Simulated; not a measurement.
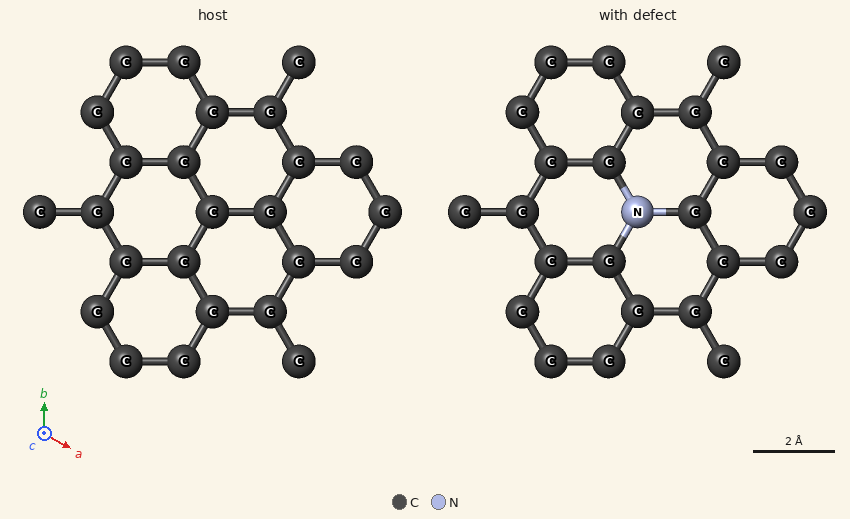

Left: perfect C. Right: the same region with one point defect, after relaxing the atoms in a supercell of 36 sites. A ball-and-stick model of the atoms within 4.6 Å of one point, in a slice 5.0 Å thick across the line of sight, seen along the c axis.

Level of theory: DFT, PBE, plane-wave PAW, default files, scalar-relativistic. Settings: plane-wave cutoff 420 eV; k-point mesh 3 × 3 × 3; occupations fermi dirac; smearing width 0.01 eV; no spin polarisation. A uniform background neutralises the charged cell. The axes drawn are those of the host's conventional cell.

> What kind of defect was made?

A carbon atom is replaced by nitrogen.

The charge state of the cell is +1.

> How does the lattice respond?

In the host the C atom has 3 C at 1.43 Å; the N atom ends with 3 C at 1.41 Å.

Limits of the set-up: the periodic images lie only 6.8 Å apart, so the values are limited by the cell's size; the cell is charged, on a uniform background, and energies carry no finite-size correction.

Run time: the run behind this (36 atoms in its input) took 91 s (wall time) on one thread of Arm Neoverse V2. The command was `dft run input.yaml --threads 1 --pin off --max-ram 2560MiB --backend cpu --events-out ev --progress --plain --runs-dir out`. The machine was shared, and the program was a development build.
